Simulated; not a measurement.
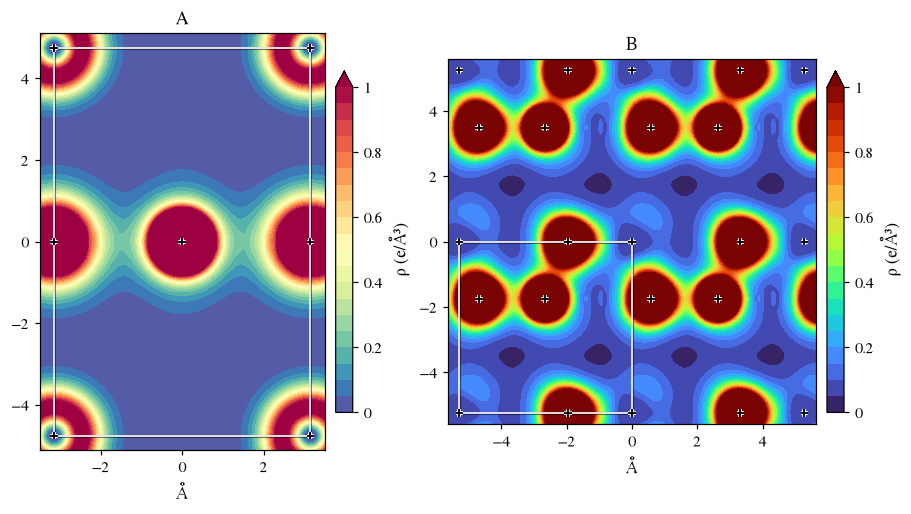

The valence charge density (pseudo) of 2 systems, each on a plane through atoms (crosses mark nuclei in the plane).

Level of theory: DFT PBE, scalar-relativistic, plane waves, PAW.

System 1: AlGaN₂, the (110) plane of the conventional cell. Space group P3m1; a cell that goes back to a database of computed crystals (as listed there, or changed since), not necessarily the ambient phase; not relaxed (largest force 0.9 eV/Å); computed pressure about 17 GPa in this cell.

```xyz
4
Lattice="3.0241 0.0000 0.0000 -1.5121 2.6189 0.0000 0.0000 0.0000 5.2799" Properties=species:S:1:pos:R:3 pbc="T T T"
Al    0.0000    0.0000    5.2760
Ga    1.5121    0.8730    2.6254
N     1.5121    0.8730    0.5898
N     0.0000    0.0000    3.3167
```

System 2: CsSnI₃, the (11̄0) plane of the conventional cell. Space group P4/mmm; changed on purpose from its base cell (normal strain along x +0.0700, normal strain along z +0.0700).

> Which map belongs to which system?

Panel A is system 2, CsSnI₃: the plane holds Cs, Sn and I. Sn–I (3.14 Å): ρ is about 0.21 e/Å³ halfway. Panel B is system 1, AlGaN₂: the plane holds Al, Ga and N. Al–N (1.84 Å): the density is about 0.75 e/Å³ at the midpoint.

Time and hardware: of two timed runs behind this (PBE single point; inputs of 4 to 5 atoms), the shorter took 13 s of wall time and the longer 42 s, on one thread of Arm Neoverse V1. Launch command: `dft run input.yaml --threads 1 --pin off --max-ram 2048MiB --backend cpu --events-out ev --progress --plain --runs-dir out`. The hosts were shared with other jobs. The program was a development build.
